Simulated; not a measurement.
System: ZrSe2.

```
CELL_PARAMETERS angstrom
3.82315 0.00000 0.00000
-1.91158 3.31095 0.00000
0.00000 0.00000 6.23301
ATOMIC_POSITIONS crystal
Zr 0.00000 0.00000 0.00000
Se 0.66667 0.33333 0.75000
Se 0.33333 0.66667 0.25000
```

Space group P-3m1; computed pressure about −5 GPa in this cell.

The calculation used an electronic-structure code, Kohn-Sham DFT of a periodic cell, LDA, built-in PAW.

What will maps of the valence pseudo-density and electron localisation function show?

Answer. Zr–Se (2.70 Å): ρ is about 0.38 e/Å³ halfway; the ELF is about 0.45 at the midpoint.

Does the calculation give a band gap?

Answer. It is gapped, with a Kohn–Sham gap of 0.35 eV at the computed k-points, an upper bound to the gap of this method.

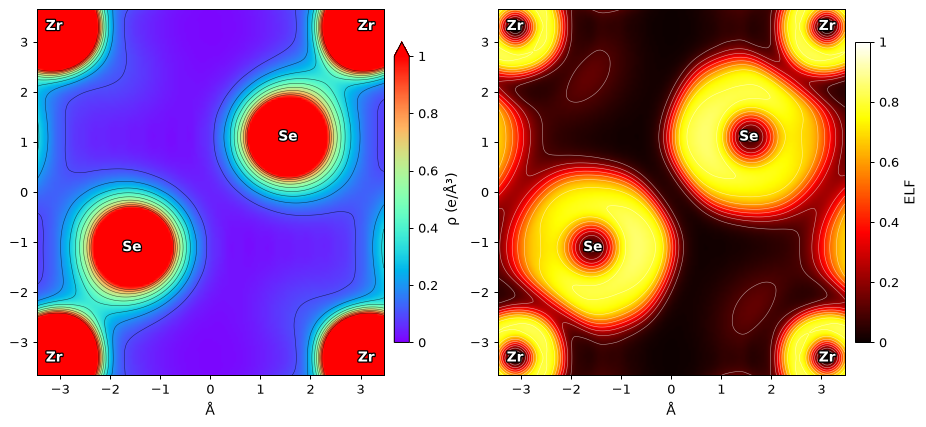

Computed valence pseudo-density and electron localisation function on the (110) plane of the conventional cell, in this order. 

Timing: a run of the LDA single point behind this (3 atoms in its input) needed 3.8 s (wall time) on one thread of Intel Xeon at 2.3 GHz, with a peak memory of 0.4 GiB. The host was shared, so the time is rough. The program was a development build.
